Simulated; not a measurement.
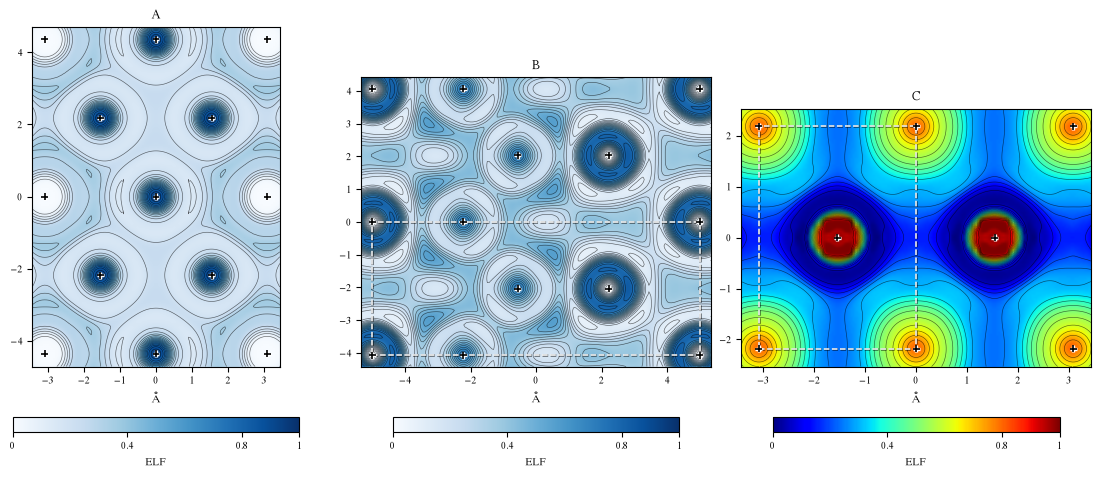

The ELF of 3 systems, each on a plane through atoms (crosses mark nuclei in the plane).

The calculation used DFT PBE, scalar-relativistic, plane waves, PAW.

System 1: LiAu, the (011) plane of the conventional cell. Space group Pm-3m; a structure from a database of computed crystals, not necessarily the ambient phase; started from the LiAu prototype, which need not be the ambient phase; computed pressure about 2 GPa in this cell.

```
CELL_PARAMETERS angstrom
3.08395 0.00000 0.00000
0.00000 3.08395 0.00000
0.00000 0.00000 3.08395
ATOMIC_POSITIONS crystal
Au 0.50000 0.50000 0.50000
Li 0.00000 0.00000 0.00000
```

System 2: ZrNi, the (100) plane of the conventional cell. Space group Cmcm; started from the CrB prototype; the program warned that a starting moment wasn't kept; spin-polarised, but the moments vanished.

System 3: Cu3Sn, the (110) plane of the conventional cell. Space group Fm-3m; a structure from a database of computed crystals, not necessarily the ambient phase; started from the Cu3Sn prototype, which need not be the ambient phase; computed without spin polarisation.

> Match each panel to its system.

Panel A is system 3, Cu3Sn: the plane holds Cu and Sn. Cu–Cu (2.67 Å): the ELF is about 0.25 at the midpoint; no shared electron pair shows on this line. Panel B is system 2, ZrNi: the plane holds Zr and Ni. Ni–Ni (2.63 Å): the ELF is about 0.35 at the midpoint. Panel C is system 1, LiAu: the plane holds Au and Li. Li–Au (2.67 Å): the ELF is about 0.30 at the midpoint.

Cost: 3 timed runs behind this (inputs of 2 to 4 atoms) needed 2.3 to 34 s of wall time each, on 4 threads of Arm Neoverse V1. Launch command: `dft run input.yaml --threads 4 --pin off --max-ram 9216MiB --backend cpu --events-out ev --progress --plain --runs-dir out`. The hosts were shared, and the program was a development build.
